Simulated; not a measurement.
# What a change does: single-point calculation on MoSi2

System: MoSi2 (I4/mmm, 3 atoms in the cell).
Method of run 1: DFT, PBEsol, plane waves, PAW, no spin polarisation.

The structure derives from an entry of the Crystallography Open Database. Text and figures count atoms from 1; the logs count them from 0 in places.

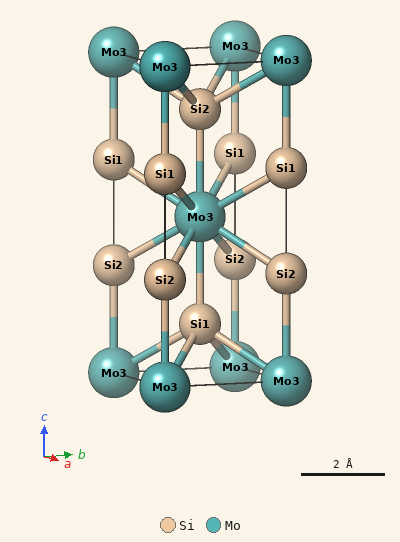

**Figure 1.** The structure (ball-and-stick view of the cell 2 times as large as that of the calculation, set on its symmetry axes, seen slightly off an axis; atoms are numbered from 1 in the order of the input). An atom can appear more than once, as a periodic image.

Input file, run 1:
```yaml
crystal:
  lattice:
    - [4.5146191189, 0.0, 0.0]
    - [1.1334210364, 6.2809424362, 0.0]
    - [-1.1270660275, 2.6337228881, 1.4034862274]
  atoms:
    - { symbol: Si, position: [0.6649403351, 0.6649403351, 0.3350596649] }
    - { symbol: Si, position: [0.3350596649, 0.3350596649, 0.6649403351] }
    - { symbol: Mo, position: [0.0, 0.0, 0.0] }
basis:
  ecutwfc: 420
  xc_grid: 3
kpoints:
  mp_grid: { grid: [8, 6, 24] }
hamiltonian:
  xc: pbesol
scf:
  occupations: { method: gaussian, width: 0.1 }
output:
  forces: true
  eigenvalues: true
  stress: true
```

Command:
```bash
dft run input.yaml --threads 2 --pin off --max-ram 5120MiB --backend cpu --events-out ev --progress --plain --runs-dir out
```

Hardware: 2 threads of AMD EPYC (Zen 3), 32 GiB of memory available, shared host.

Output, shortened to warnings, some set-up lines, iterations and results (run 1):
```
Warning: crystal.symmetry: narrowed to the stabiliser of the k-point mesh — unitary ops 16 → 2; excluded 14 operations that carry a point of the 8×6×24 mesh (shift [0, 0, 0]) off the mesh (the run samples exactly the mesh kpoints.mp_grid names, as under crystal.symmetry.detect: false, and its converged state has the mesh's symmetry, not the crystal's; ε∞, the Born charges and the force constants …
Basis set: ecut = 420 eV, 769 PW (Γ), FFT grids on a1−a2+2a3, a1+a3, a3, exchange–correlation on 81×96×72 points (27 copies of the dense FFT grid, shifted against one another)
Symmetry: 2 space group operations
k-points: 580 of 1152
Initial density: superposition of atomic densities (neutral atoms: chi_scale 0, normalization atom), corrected by the library's trained network
[...]
SCF iter   1: F=—  HF=-6142.269302 eV  |F-HF|=—  |Δ(HF+E_count)|=         —  Δρ=5.20e-3  dr2=7.80e-3  ethr=1.77e-3  ⟨swp⟩=5.1  Hψ=49395  notcnv=0
SCF iter   2: F=—  HF=-6142.267857 eV  |F-HF|=—  |Δ(HF+E_count)|=   1.44e-3  Δρ=2.62e-3  dr2=1.83e-3  ethr=3.55e-5  ⟨swp⟩=1.3  Hψ=13779  notcnv=0
SCF iter   3: F=—  HF=-6142.267446 eV  |F-HF|=—  |Δ(HF+E_count)|=   4.11e-4  Δρ=6.22e-4  dr2=1.73e-4  ethr=8.32e-6  ⟨swp⟩=2.0  Hψ=14547  notcnv=0
SCF iter   4: F=—  HF=-6142.267403 eV  |F-HF|=—  |Δ(HF+E_count)|=   4.32e-5  Δρ=1.26e-4  dr2=5.89e-6  ethr=7.88e-7  ⟨swp⟩=2.6  Hψ=13227  notcnv=0
SCF iter   5: F=—  HF=-6142.267401 eV  |F-HF|=—  |Δ(HF+E_count)|=   2.11e-6  Δρ=2.12e-5  dr2=1.64e-7  ethr=2.68e-8  ⟨swp⟩=2.0  Hψ=12101  notcnv=0
SCF iter   6: F=-6142.267401 eV  HF=-6142.267401 eV  |F-HF|=1.05e-9  |Δ(HF+E_count)|=   2.26e-8  Δρ=3.01e-6  dr2=2.66e-9  ethr=4.55e-10  ⟨swp⟩=4.7  Hψ=34640  notcnv=0
SCF 1 converged in 6 iterations: F = -6142.267401 eV  dr2 = 2.66e-9
SCF converged after 6 iterations
Free energy (F): -6142.267401 eV
Harris-Foulkes:  -6142.267401 eV  (|F-HF|=1.05e-9)
Internal energy: -6142.266241 eV  (E = F + TS)
E sigma→0 (E₀):  -6142.266821 eV
Entropy (-TS):   -0.001160 eV (-0.387 meV/atom)
Fermi energy:    16.078084 eV
--- Per-component energies (eV) ---
  E_band       = -44.042661
  E_kinetic    = 532.254494
  E_local      = -1144.273311  (includes V_loc(G=0)·N_el)
  E_nonlocal   = 194.886634
  E_hartree    = 426.242785
  E_xc         = -297.048732
  E_vxc        = -329.135372  (∫ρ·V_xc dr)
  E_paw        = -4141.766451  (= ΣΔE_a)
  E_vpaw       = -150.259379  (= ΣTr[D̂ρ^β])
  E_aug_tail   = 0.000042  (compensation charges beyond the density's cutoff)
  E_ewald      = -1712.834123
  E_core_change = 0.272421  (= ΣΔE_core)
  E_smearing   = -0.001160  (= −TS)
  E_closure    = -0.000000  (closes the sum)
  Σ components = -6142.267401   (vs F -6142.267401, Δ=0.00e0)
--- Forces (eV/Å), atoms counted from 1 ---
  atom   1  Si    -0.00487644    -0.00453099     0.00105416
  atom   2  Si     0.00487644     0.00453099    -0.00105416
  atom   3  Mo     0.00000000     0.00000000     0.00000000
  max |Σ_I F_I| component: 0.00e0 eV/Å
--- Stress (GPa, compression-positive) ---
       -0.049286      -0.037383       0.016231
       -0.037383      -0.030682       0.016254
        0.016231       0.016254       0.055971
  P = ⅓ Tr σ = -0.0080 GPa (-0.080 kbar)
```

The input of run 2 differs as follows (lines with − go, lines with + come):
```diff
-  xc_grid: 3
```

Predict how the results change.

The energy doesn't change within 0.01 meV per atom. The number of SCF iterations is the same.

Output, shortened to warnings, some set-up lines, iterations and results (run 2):
```
Warning: crystal.symmetry: narrowed to the stabiliser of the k-point mesh — unitary ops 16 → 2; excluded 14 operations that carry a point of the 8×6×24 mesh (shift [0, 0, 0]) off the mesh (the run samples exactly the mesh kpoints.mp_grid names, as under crystal.symmetry.detect: false, and its converged state has the mesh's symmetry, not the crystal's; ε∞, the Born charges and the force constants …
Basis set: ecut = 420 eV, 769 PW (Γ), FFT grids on a1−a2+2a3, a1+a3, a3, exchange–correlation on 54×64×48 points (8 copies of the dense FFT grid, shifted against one another)
Symmetry: 2 space group operations
k-points: 580 of 1152
Initial density: superposition of atomic densities (neutral atoms: chi_scale 0, normalization atom), corrected by the library's trained network
[...]
SCF iter   1: F=—  HF=-6142.269304 eV  |F-HF|=—  |Δ(HF+E_count)|=         —  Δρ=5.20e-3  dr2=7.80e-3  ethr=1.77e-3  ⟨swp⟩=5.1  Hψ=49395  notcnv=0
SCF iter   2: F=—  HF=-6142.267860 eV  |F-HF|=—  |Δ(HF+E_count)|=   1.44e-3  Δρ=2.62e-3  dr2=1.83e-3  ethr=3.55e-5  ⟨swp⟩=1.3  Hψ=13779  notcnv=0
SCF iter   3: F=—  HF=-6142.267449 eV  |F-HF|=—  |Δ(HF+E_count)|=   4.11e-4  Δρ=6.22e-4  dr2=1.73e-4  ethr=8.32e-6  ⟨swp⟩=2.0  Hψ=14547  notcnv=0
SCF iter   4: F=—  HF=-6142.267405 eV  |F-HF|=—  |Δ(HF+E_count)|=   4.32e-5  Δρ=1.26e-4  dr2=5.89e-6  ethr=7.88e-7  ⟨swp⟩=2.6  Hψ=13230  notcnv=0
SCF iter   5: F=—  HF=-6142.267402 eV  |F-HF|=—  |Δ(HF+E_count)|=   3.71e-6  Δρ=2.12e-5  dr2=1.64e-7  ethr=2.68e-8  ⟨swp⟩=2.0  Hψ=12103  notcnv=0
SCF iter   6: F=-6142.267402 eV  HF=-6142.267402 eV  |F-HF|=1.05e-9  |Δ(HF+E_count)|=   2.28e-8  Δρ=3.01e-6  dr2=2.65e-9  ethr=4.55e-10  ⟨swp⟩=4.7  Hψ=34590  notcnv=0
SCF 1 converged in 6 iterations: F = -6142.267402 eV  dr2 = 2.65e-9
SCF converged after 6 iterations
Free energy (F): -6142.267402 eV
Harris-Foulkes:  -6142.267402 eV  (|F-HF|=1.05e-9)
Internal energy: -6142.266242 eV  (E = F + TS)
E sigma→0 (E₀):  -6142.266822 eV
Entropy (-TS):   -0.001160 eV (-0.387 meV/atom)
Fermi energy:    16.078084 eV
--- Per-component energies (eV) ---
  E_band       = -44.042658
  E_kinetic    = 532.254492
  E_local      = -1144.273308  (includes V_loc(G=0)·N_el)
  E_nonlocal   = 194.886631
  E_hartree    = 426.242786
  E_xc         = -297.048732
  E_vxc        = -329.135370  (∫ρ·V_xc dr)
  E_paw        = -4141.766451  (= ΣΔE_a)
  E_vpaw       = -150.259379  (= ΣTr[D̂ρ^β])
  E_aug_tail   = 0.000042  (compensation charges beyond the density's cutoff)
  E_ewald      = -1712.834123
  E_core_change = 0.272421  (= ΣΔE_core)
  E_smearing   = -0.001160  (= −TS)
  E_closure    = 0.000000  (closes the sum)
  Σ components = -6142.267402   (vs F -6142.267402, Δ=0.00e0)
--- Forces (eV/Å), atoms counted from 1 ---
  atom   1  Si    -0.00487639    -0.00453096     0.00105413
  atom   2  Si     0.00487639     0.00453096    -0.00105413
  atom   3  Mo     0.00000000     0.00000000     0.00000000
  max |Σ_I F_I| component: 0.00e0 eV/Å
--- Stress (GPa, compression-positive) ---
       -0.049286      -0.037382       0.016230
       -0.037382      -0.030682       0.016255
        0.016230       0.016255       0.055969
  P = ⅓ Tr σ = -0.0080 GPa (-0.080 kbar)
```

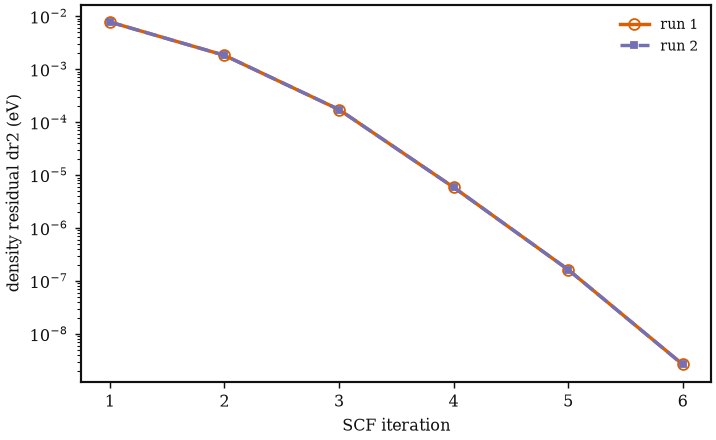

**Figure 2.** Convergence of the two runs: density residual dr2 against the SCF iteration. Run 1 takes 6 iterations in all, and run 2 takes 6.

The two runs side by side:

```tsv
quantity	run 1	run 2
outcome	converged	converged
free energy per atom (eV)	−2047.4225	−2047.4225
gap on the mesh (eV)	0.00	0.00
pressure (GPa)	−0.01	−0.01
largest force (eV/Å)	0.007	0.007
SCF iterations	6	6
irreducible k-points	580	580
plane waves at Γ	769	769
wall time (shared host)	7.4 s	6.9 s
```

For both runs: Warnings: the k-point mesh lowers the symmetry that the run can use.
